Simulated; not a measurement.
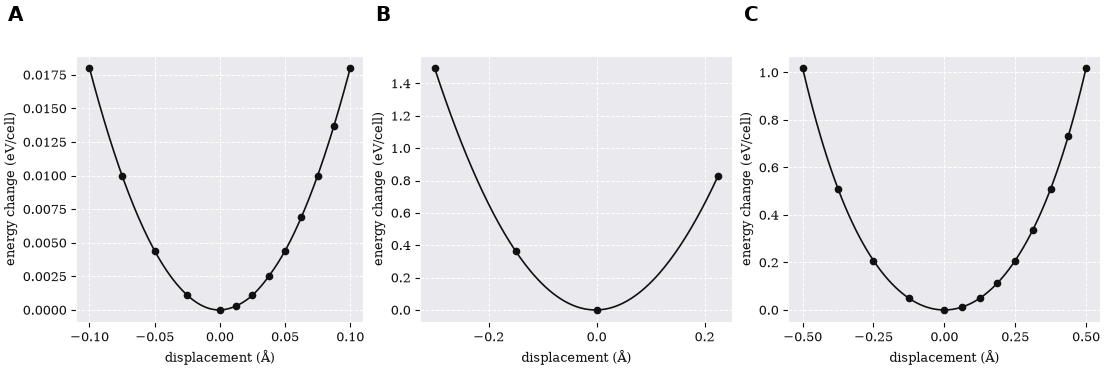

Each panel shows the energy change against displacement for one of these solids: AlNi, Pm-3m (No. 221), 11.7 Å³/atom, moved element Ni, direction [-0.57735, -0.57735, -0.57735]; SiNi, Pnma (No. 62), 11.8 Å³/atom, moved element Ni, direction [0.0, 0.0, 1.0]; TaRu, Pm-3m (No. 221), 16.2 Å³/atom, moved element Ta, direction [0.0, 0.0, 1.0].

Calculation: all atoms of one element of a crystal moved along a line, all else fixed, by plane-wave density functional theory with PAW datasets, free energies less that of the undisturbed cell, pressure positive in compression; scalar-relativistic. Level: PBEsol, no spin polarisation.

> Match the panels to the solids.

A is TaRu (energy change from 0.0000 eV/cell to 0.0180 eV/cell); B is SiNi (energy change from 0.00 eV/cell to 1.49 eV/cell); C is AlNi (energy change from 0.00 eV/cell to 1.02 eV/cell).

For AlNi, limits of the calculation: no spin polarisation, a magnetic state may lie lower.

For SiNi, limits of the calculation: no spin polarisation, a magnetic state may lie lower.

For TaRu, limits of the calculation: reference crystal is not relaxed.

Time and hardware: 22 of the runs behind this (PBEsol single point; inputs of 2 to 8 atoms) took 2.8 to 70 s of wall time each (median 38 s), on 1 to 2 threads of various Arm Neoverse and Intel Xeon processors. The hosts were shared with other jobs. The program was a development build.
